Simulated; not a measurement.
**Single-point calculation of RbBiS$_{2}$**

System: RbBiS$_{2}$ (R-3m, 4 atoms in the cell).
Method: DFT PBEsol, scalar-relativistic, plane waves, PAW, no spin polarisation.

The structure derives from a Materials Project entry.

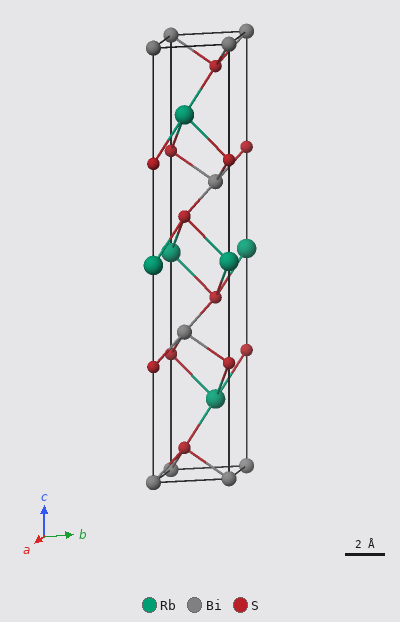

*The input geometry (ball-and-stick view of the cell 3 times as large as that of the calculation, set on its symmetry axes, seen slightly off an axis).*

## The input
```yaml
crystal:
  lattice:
    - [2.0777462497, 1.1995873565, 7.7138507883]
    - [-2.0777462497, 1.1995873565, 7.7138507883]
    - [0.0, -2.3991747131, 7.7138507883]
  atoms:
    - { symbol: Rb, position: [0.5, 0.5, 0.5] }
    - { symbol: Bi, position: [0.0, 0.0, 0.0] }
    - { symbol: S, position: [0.73384964, 0.73384964, 0.73384964] }
    - { symbol: S, position: [0.26615036, 0.26615036, 0.26615036] }
basis:
  ecutwfc: 420
kpoints:
  mp_grid: { grid: [9, 9, 9] }
hamiltonian:
  xc: pbesol
scf:
  occupations: { method: gaussian, width: 0.05 }
output:
  forces: true
  stress: true
  eigenvalues: true
```

Run as:
```bash
dft run input.yaml --threads 1 --pin off --max-ram 1228MiB --backend cpu --events-out ev --progress --plain --runs-dir out
```

## The program's output
```
basis.fft_grid_basis auto: the FFT boxes are laid along the combinations [[1, 0, -1], [0, 1, -1], [0, 0, 1]] of the cell's own vectors, 4.155, 4.155 and 8.078 Å long. The dense box has 30×30×54 points. Along the cell's own vectors, as sized, it would have 54×54×54, 3.24 times as many. Of the 12 symmetry operations that the crystal satisfies within crystal.symmetry.tolerance (time reversal apart; of a slab, those that keep its plane) the dense box along the cell's own vectors carries 12, and the one as laid loses 8 of those. basis.fft_grid_basis: typed keeps the cell's own vectors: state it where this run's energies or levels are differenced outside the engine with another run's, or held beside a run that keeps those vectors.
Engine: dft, aarch64-unknown-linux-gnu
Pseudopotentials: kind: paw
Pseudopotential: Rb, paw, valence charge 9, recommended cutoff 420 eV (normal), Rb.paw
Pseudopotential: Bi, paw, valence charge 15, recommended cutoff 420 eV (normal), Bi.paw
Pseudopotential: S, paw, valence charge 6, recommended cutoff 420 eV (normal), S.paw
Functional definition: PBEsol
  exchange = pbesol_x
  correlation = pbesol_c
Crystal: 4 atoms, lattice volume = 115.358 Å³
Basis set: ecut = 420 eV, 2221 PW (Γ), FFT grids on a1−a3, a2−a3, a3, exchange–correlation on 60×60×108 points (8 copies of the dense FFT grid, shifted against one another)
Bands: 22, of which v1, the nominal top of the filled ones, is band 18 counted from 1 (17 counted from 0)
Symmetry: 12 space group operations
Space group: R-3m (ITA 166), of the structure as read, at distance tolerance 4.9e-5 Å
k-points: 85 of 729
Non-local potential: Rb, projectors of the file, l = 0: 3, l = 1: 2, l = 2: 2
Non-local potential: Bi, projectors of the file, l = 0: 2, l = 1: 2, l = 2: 2, l = 3: 2
Non-local potential: S, projectors of the file, l = 0: 2, l = 1: 2, l = 2: 2
PAW form: soft (Blöchl's): semilocal exchange-correlation on the pseudo side does not see the compensation charge
PAW frozen core: Rb, regenerated for the run's functional, and the local potential with it (the file was generated under x = pbe(κ = 0.804, μ = 0.2195149727645171), c = pbe(β = 0.06672455060314922))
PAW frozen core: Bi, regenerated for the run's functional, and the local potential with it (the file was generated under x = pbe(κ = 0.804, μ = 0.2195149727645171), c = pbe(β = 0.06672455060314922))
PAW frozen core: S, regenerated for the run's functional, and the local potential with it (the file was generated under x = pbe(κ = 0.804, μ = 0.2195149727645171), c = pbe(β = 0.06672455060314922))
PAW one-centre angular grid: Rb, 110 points (default); XC on 64 Gauss nodes
PAW one-centre angular grid: Bi, 590 points (default); XC on 64 Gauss nodes
PAW one-centre angular grid: S, 110 points (default); XC on 64 Gauss nodes
Initial density: superposition of atomic densities (neutral atoms: chi_scale 0, normalization atom), corrected by the library's trained network
Initial wavefunctions: pseudopotential atomic-orbital guess
Functional: x = pbesol(κ = 0.804, μ = 0.12345679012345678), c = pbesol(β = 0.046)
SCF iter   1: F=—  HF=-17232.017979 eV  |F-HF|=—  |Δ(HF+E_count)|=         —  Δρ=4.26e-3  dr2=4.07e-2  ethr=1.77e-3  ⟨swp⟩=6.7  Hψ=9660  notcnv=0
preconditioner: auto → Resta (q_TF=auto, 2.247 Å⁻¹)  ε∞=4.0  [insulator: Δε(μ)=1.215 eV  Ē_g=9.745 eV  σ=0.050 eV  W_gap=1.00  n_scr=28 (ndim 8)  ℏωp=16.9 eV  f_vac=0.035  D(μ)=0.00/eV (n_scr^D=0)  ε∞_Penn≈4.0]
SCF iter   2: F=—  HF=-17232.006313 eV  |F-HF|=—  |Δ(HF+E_count)|=   1.17e-2  Δρ=1.29e-3  dr2=2.67e-3  ethr=1.13e-4  ⟨swp⟩=2.0  Hψ=3082  notcnv=0
SCF iter   3: F=—  HF=-17232.005903 eV  |F-HF|=—  |Δ(HF+E_count)|=   4.11e-4  Δρ=4.97e-4  dr2=3.51e-4  ethr=7.43e-6  ⟨swp⟩=2.8  Hψ=3221  notcnv=0
SCF iter   4: F=—  HF=-17232.005954 eV  |F-HF|=—  |Δ(HF+E_count)|=   5.15e-5  Δρ=1.28e-4  dr2=2.97e-5  ethr=9.74e-7  ⟨swp⟩=2.4  Hψ=2587  notcnv=0
SCF iter   5: F=—  HF=-17232.005979 eV  |F-HF|=—  |Δ(HF+E_count)|=   2.50e-5  Δρ=2.91e-5  dr2=1.22e-6  ethr=8.24e-8  ⟨swp⟩=2.1  Hψ=2651  notcnv=0
SCF iter   6: F=-17232.005982 eV  HF=-17232.005982 eV  |F-HF|=9.28e-8  |Δ(HF+E_count)|=   2.61e-6  Δρ=4.90e-6  dr2=4.00e-8  ethr=2.78e-10  ⟨swp⟩=7.6  Hψ=9833  notcnv=0
SCF 1 converged in 6 iterations: F = -17232.005982 eV  dr2 = 4.00e-8
  greatest PAW one-centre occupation: 0.990 electrons in one spin orbital (limit 2), on the Bi atom at site 1 (counted from 0), in its partial waves of l = 2
SCF converged after 6 iterations
Free energy (F): -17232.005982 eV
Harris-Foulkes:  -17232.005982 eV  (|F-HF|=9.28e-8)
Internal energy: -17232.005982 eV  (E = F + TS)
E sigma→0 (E₀):  -17232.005982 eV
Fermi energy:    6.447881 eV
--- Per-component energies (eV) ---
  E_band       = -208.153247
  E_kinetic    = 706.251322
  E_local      = -2634.414043  (includes V_loc(G=0)·N_el)
  E_nonlocal   = 796.425261
  E_hartree    = 857.281693
  E_xc         = -472.784174
  E_vxc        = -456.221943  (∫ρ·V_xc dr)
  E_paw        = -14246.326534  (= ΣΔE_a)
  E_vpaw       = -334.756298  (= ΣTr[D̂ρ^β])
  E_aug_tail   = -0.000462  (compensation charges beyond the density's cutoff)
  E_ewald      = -2238.776367
  E_core_change = 0.337322  (= ΣΔE_core)
  E_smearing   = -0.000000  (= −TS)
  E_closure    = 0.000000  (closes the sum)
  Σ components = -17232.005982   (vs F -17232.005982, Δ=0.00e0)
--- Forces (eV/Å), atoms counted from 1 ---
  atom   1  Rb     0.00000000     0.00000000    -0.00000000
  atom   2  Bi     0.00000000    -0.00000000    -0.00000000
  atom   3  S      0.00000000     0.00000000    -0.03361122
  atom   4  S      0.00000000    -0.00000000     0.03361122
  max |Σ_I F_I| component: 6.94e-18 eV/Å
--- Stress (GPa, compression-positive) ---
       -1.158905       0.000000       0.000000
        0.000000      -1.158905       0.000000
        0.000000       0.000000      -1.276878
  P = ⅓ Tr σ = -1.1982 GPa (-11.982 kbar)
--- Band table (eV; the first three rows and the last of 85) ---
  k-point 0: bands = ["-20.0726", "-16.3930", "-16.3772", "-16.3772", "-16.3712", "-16.3712", "-7.1893", "-5.6788", "-4.0453", "-4.0453", "-3.7822", "-1.9544", "4.5935", "4.5935", "4.7263", "4.9504", "5.0460", "5.0460", "7.2671", "8.7996", "8.7996", "9.9321"]
  k-point 1: bands = ["-20.0681", "-16.3915", "-16.3791", "-16.3754", "-16.3721", "-16.3702", "-7.0856", "-5.6148", "-4.1122", "-4.0587", "-3.8037", "-2.0698", "3.7843", "4.3198", "4.5128", "4.9599", "5.1484", "5.5031", "7.7481", "8.5203", "8.9653", "10.2720"]
  k-point 2: bands = ["-20.0569", "-16.3900", "-16.3832", "-16.3749", "-16.3727", "-16.3639", "-6.7823", "-5.4573", "-4.2573", "-4.0924", "-3.8605", "-2.4537", "3.0837", "3.8546", "3.8729", "4.8582", "5.1987", "5.6905", "8.0789", "9.2302", "9.3138", "10.6243"]
  k-point 84: bands = ["-20.0681", "-16.3915", "-16.3791", "-16.3754", "-16.3721", "-16.3702", "-7.1458", "-5.3529", "-4.1879", "-4.0753", "-4.0588", "-1.9020", "3.9845", "4.3274", "4.3764", "4.6652", "5.1482", "5.6122", "7.6758", "8.8511", "8.8808", "10.0750"]
```

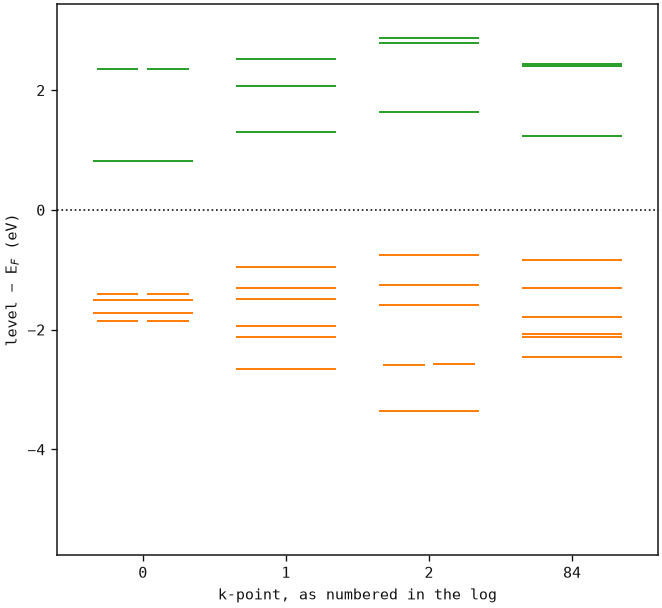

*Kohn–Sham levels near the Fermi level (dotted) at the few k-points that the log prints; levels within 0.02 eV of each other stand side by side.*

Among these points the highest filled and lowest empty levels are 1.58 eV apart; the gap on the full mesh, 1.30 eV, has an edge at a point that isn't printed.

## Key numbers

```tsv
quantity	value
outcome	converged
space group (tolerance 0.01 Å)	R-3m (166)
electrons treated	36
free energy	−17232.0060 eV
Fermi energy	6.448 eV
gap on the k-point mesh	1.30 eV
pressure	−1.20 GPa
largest force (length of the vector)	0.034 eV/Å
hardware	1 thread of an Arm (aarch64) CPU, shared host
wall time	12 s
peak memory	0.46 GiB
```

## Remarks

Spin–orbit coupling is left out, which matters for Bi.
